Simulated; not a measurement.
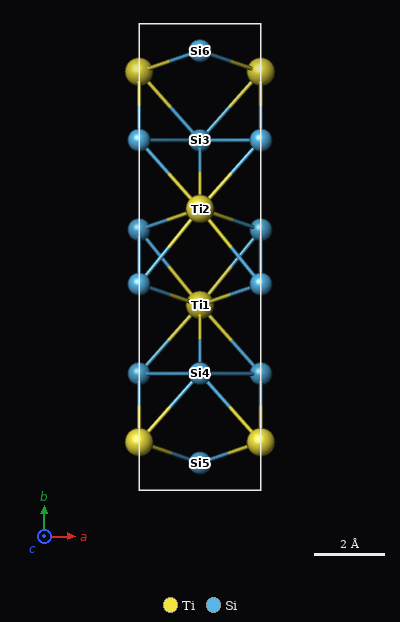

Fig. 1: The input geometry of the first run (ball-and-stick view of the cell 2 times as large as that of the calculation, set on its symmetry axes, along the c axis; atoms are numbered from 1 in the order of the input). An atom can appear more than once, as a periodic image.

**TiSi2: a failed or faulty run and its cure**

System: TiSi2 (Cmcm, 6 atoms in the cell).
Method of the first run: DFT, r2SCAN, plane waves, PAW.

The structure derives from a Materials Project entry. Text and figures count atoms from 1; the logs count them from 0 in places.

Input, the first run:
```yaml
crystal:
  lattice:
    - [1.765105025, -6.759281535, 0.0]
    - [1.765105025, 6.759281535, 0.0]
    - [0.0, 0.0, 3.56517397]
  atoms:
    - { symbol: Ti, position: [0.10311808, 0.89688192, 0.25] }
    - { symbol: Ti, position: [0.89688192, 0.10311808, 0.75] }
    - { symbol: Si, position: [0.75031482, 0.24968518, 0.25] }
    - { symbol: Si, position: [0.24968518, 0.75031482, 0.75] }
    - { symbol: Si, position: [0.44174855, 0.55825145, 0.25] }
    - { symbol: Si, position: [0.55825145, 0.44174855, 0.75] }
hamiltonian:
  xc: r2scan
  pseudopotentials: { kind: paw }
kpoints:
  mp_grid: { grid: [8, 8, 8] }
scf:
  occupations: { method: fermi_dirac, width: 0.3 }
  n_extra_bands: 0
  max_iter: 50
output:
  forces: true
  stress: true
  eigenvalues: true
relax:
  f_tol: 0.01
  max_steps: 40
  cell: { stress_tol: 0.05 }
```

Command:
```bash
dft run input.yaml --threads 2 --pin off --max-ram 5632MiB --backend cpu --events-out ev --progress --plain --runs-dir out
```

Hardware: 2 threads of Arm Neoverse V2, 24 GiB of memory available, shared host.

Output (the first run):
```
Error: inconsistent input (scf.n_extra_bands, scf.occupations.method): n_bands = 20 leaves no empty band above the 20 bands per channel that the deck's 40 electrons occupy, and the occupations search for the Fermi level (a smearing at a finite width, or tetrahedra): a level found among occupied bands alone can fill a metal as an insulator; raise scf.n_extra_bands until at least 21 bands are solved (omitted, it auto-derives to 29) (see scf.n_extra_bands in the input reference)
```

What should be changed in this input?

Answer. This input holds a deliberate fault: too few bands (`scf.n_extra_bands` and `scf.occupations`). Smearing needs empty bands above the Fermi level. The program refused the input: “inconsistent input (scf.n_extra_bands, scf.occupations.method): n_bands = 20 leaves no empty band above the 20 bands per channel that the deck's 40 electrons occupy, and the occupations search for the Fermi level (a smearing at a finite width, or tetrahedra): a level found among occupied bands alone can fill a metal as an insulator …”

A run of the same system that converges differs from this input as follows (lines with − go, lines with + come):
```diff
-  occupations: { method: fermi_dirac, width: 0.3 }
-  n_extra_bands: 0
-  max_iter: 50
+  occupations: { method: fermi_dirac, width: 0.05 }
```

Output, shortened to warnings, some set-up lines, iterations and results (the second run):
```
Basis set: ecut = 500 eV, 2175 PW (Γ), exchange–correlation on 216×216×108 points (64 copies of the dense FFT grid, shifted against one another)
Symmetry: 8 space group operations
k-points: 105 of 512
Initial density: superposition of atomic densities (neutral atoms: chi_scale 0, normalization atom), corrected by the library's trained network
[...]
SCF iter   1: F=—  HF=-7568.191257 eV  |F-HF|=—  |Δ(HF+E_count)|=         —  Δρ=8.75e-3  dr2=4.57e-2  dr2_τ=5.60e-2  ethr=1.77e-3  ⟨swp⟩=6.3  Hψ=14027  notcnv=0
SCF iter   2: F=—  HF=-7568.327662 eV  |F-HF|=—  |Δ(HF+E_count)|=   1.36e-1  Δρ=4.30e-3  dr2=1.37e-2  dr2_τ=7.99e-4  ethr=1.14e-4  ⟨swp⟩=2.3  Hψ=6265  notcnv=0  defer=27
SCF iter   3: F=—  HF=-7568.328814 eV  |F-HF|=—  |Δ(HF+E_count)|=   1.15e-3  Δρ=2.49e-3  dr2=4.32e-3  dr2_τ=7.16e-5  ethr=3.42e-5  ⟨swp⟩=1.0  Hψ=2704  notcnv=0  defer=27
SCF iter   4: F=—  HF=-7568.329256 eV  |F-HF|=—  |Δ(HF+E_count)|=   4.42e-4  Δρ=2.44e-4  dr2=4.15e-5  dr2_τ=1.44e-6  ethr=1.08e-5  ⟨swp⟩=2.1  Hψ=3944  notcnv=0  defer=27
SCF iter   5: F=—  HF=-7568.329233 eV  |F-HF|=—  |Δ(HF+E_count)|=   2.27e-5  Δρ=5.05e-5  dr2=2.29e-6  dr2_τ=7.57e-8  ethr=1.04e-7  ⟨swp⟩=2.4  Hψ=4441  notcnv=0  defer=27
[... 18 lines ...]
SCF iter   3: F=—  HF=-7568.329361 eV  |F-HF|=—  |Δ(HF+E_count)|=   2.33e-9  Δρ=9.06e-7  dr2=1.42e-9  dr2_τ=7.07e-11  ethr=2.58e-11  ⟨swp⟩=2.9  Hψ=4609  notcnv=0
SCF iter   4: F=—  HF=-7568.329361 eV  |F-HF|=—  |Δ(HF+E_count)|=  6.37e-11  Δρ=4.80e-7  dr2=2.02e-10  dr2_τ=1.59e-11  ethr=3.55e-12  ⟨swp⟩=2.6  Hψ=4346  notcnv=0
SCF iter   5: F=-7568.329361 eV  HF=-7568.329361 eV  |F-HF|=1.18e-11  |Δ(HF+E_count)|=  1.82e-12  Δρ=1.50e-7  dr2=3.28e-11  dr2_τ=1.53e-12  ethr=1.00e-12  ⟨swp⟩=4.7  Hψ=9617  …
SCF 4 converged in 5 iterations: F = -7568.329361 eV  dr2 = 3.28e-11
relax step   4: F+E_penalty+E_count = -7568.32936085 eV  Δ(F+E_penalty+E_count) = +3.156e-5 eV  max|allowed force component| = 3.340e-3 eV/Å  Δτ_max = 0.0000 Å  P = +0.006 …
basis re-selected at this cell: Δ(F+E_penalty+E_count) = +3.156e-5 eV, ΔP = -0.000 GPa vs the last step (what re-selecting the basis moved, of the pressure what is left beyond the Pulay correction that the steps carried, after the strain that the cell walked since its last selection, with what the …
SCF converged after 5 iterations
Free energy (F): -7568.329361 eV
Harris-Foulkes:  -7568.329361 eV  (|F-HF|=1.18e-11)
Internal energy: -7568.318282 eV  (E = F + TS)
E sigma→0 (E₀):  -7568.323821 eV
Entropy (-TS):   -0.011079 eV (-1.847 meV/atom)
Fermi energy:    13.054612 eV
--- Per-component energies (eV) ---
  E_band       = -254.277243
  E_kinetic    = 721.481069
  E_local      = -2058.986730  (includes V_loc(G=0)·N_el)
  E_nonlocal   = 113.411765
  E_hartree    = 895.735608
  E_xc         = -399.387525
  E_vxc        = -476.473746  (∫ρ·V_xc dr)
  E_paw        = -4192.410752  (= ΣΔE_a)
  E_vpaw       = -372.085876  (= ΣTr[D̂ρ^β])
  E_aug_tail   = 0.000217  (compensation charges beyond the density's cutoff)
  E_vtau       = 26.905060  (kinetic-family band-sum trace: ∫τ·v_τ [+ j·A + Jᵃ·Aᵃ] dr)
  E_ewald      = -2647.349288
  E_core_change = -0.812646  (= ΣΔE_core)
  E_smearing   = -0.011079  (= −TS)
  E_closure    = -0.000000  (closes the sum)
  Σ components = -7568.329361   (vs F -7568.329361, Δ=0.00e0)
--- Forces (eV/Å), atoms counted from 1 ---
  atom   1  Ti     0.00000000     0.00072178     0.00000000
  atom   2  Ti     0.00000000    -0.00072178     0.00000000
  atom   3  Si     0.00000000    -0.00032451     0.00000000
  atom   4  Si     0.00000000     0.00032451     0.00000000
  atom   5  Si     0.00000000     0.00334005     0.00000000
  atom   6  Si     0.00000000    -0.00334005     0.00000000
  max |Σ_I F_I| component: 0.00e0 eV/Å
--- Stress (GPa, compression-positive) ---
        0.004659       0.000000       0.000000
        0.000000       0.014822       0.000000
        0.000000       0.000000      -0.000521
  P = ⅓ Tr σ = 0.0063 GPa (0.063 kbar)
--- Relaxed structure (3 steps of the walk, 3 accepted, 1 SCFs on fresh bases) ---
  F+E_penalty+E_count = -7568.32936085 eV   max|allowed force component| = 3.340e-3 eV/Å   (the final SCF, on the basis selected at the relaxed cell)
  cell:  # Å, volume = 84.9496 Å³
    - [1.7646915825112401, -6.75218649729806, 0.0]
    - [1.7646915825112401, 6.75218649729806, 0.0]
[...]
```

The two runs side by side:

```tsv
quantity	the first run	the second run
outcome	refused	converged
free energy per atom (eV)	–	−1261.3882
gap on the mesh (eV)	–	0.00
pressure (GPa)	–	0.01
volume per atom (Å³)	–	14.16
largest force (eV/Å)	–	0.003
SCF iterations	–	20
irreducible k-points	–	105
```
